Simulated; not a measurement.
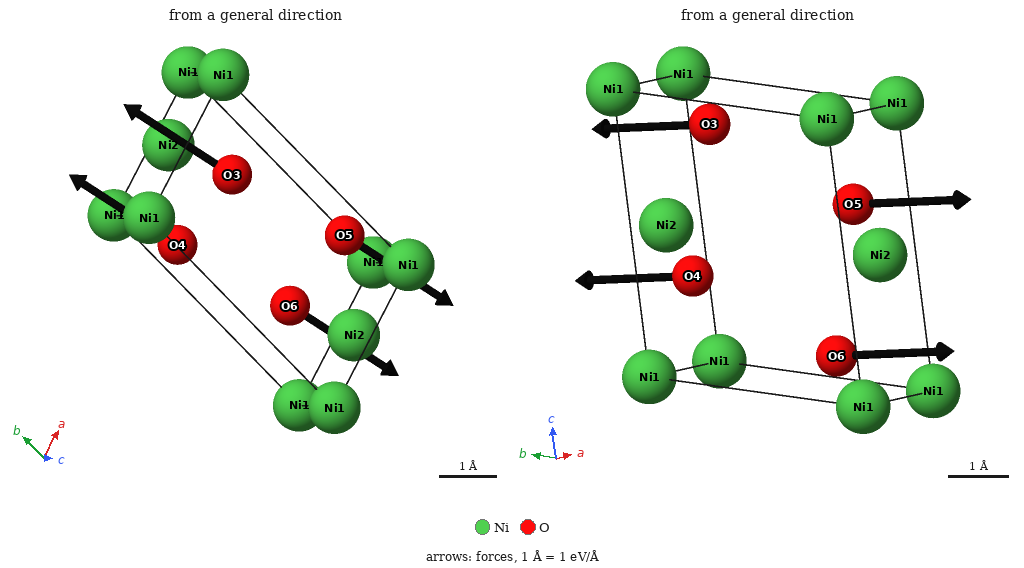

This spheres-only model is shown from two general directions. The cell (the run's own, in a reduced setting) is drawn as a box. The arrows are the computed forces on the atoms.

System: NiO₂. Theory: DFT, PAW plane waves, PBE. Numerical settings: a kinetic-energy cutoff of 420 eV, k-points about 0.34 Å⁻¹ apart, Gaussian smearing of 0.012 eV, collinear spins.

**Is the structure at rest?**

No. The atoms still feel forces of up to about 2 eV/Å, far above a usual threshold of 0.01 to 0.03 eV/Å.

**Identify the atom with the maximum force.**

All O atoms, about 2 eV/Å.

Shown is a structure as deposited in the Crystallography Open Database, scaled to 102.6 % of the listed volume, as it stood before any relaxation. It went into a calculation with the program.

The run behind this (6 atoms in its input) took 38 s of wall time on one thread (processor not recorded). The program was a development build.
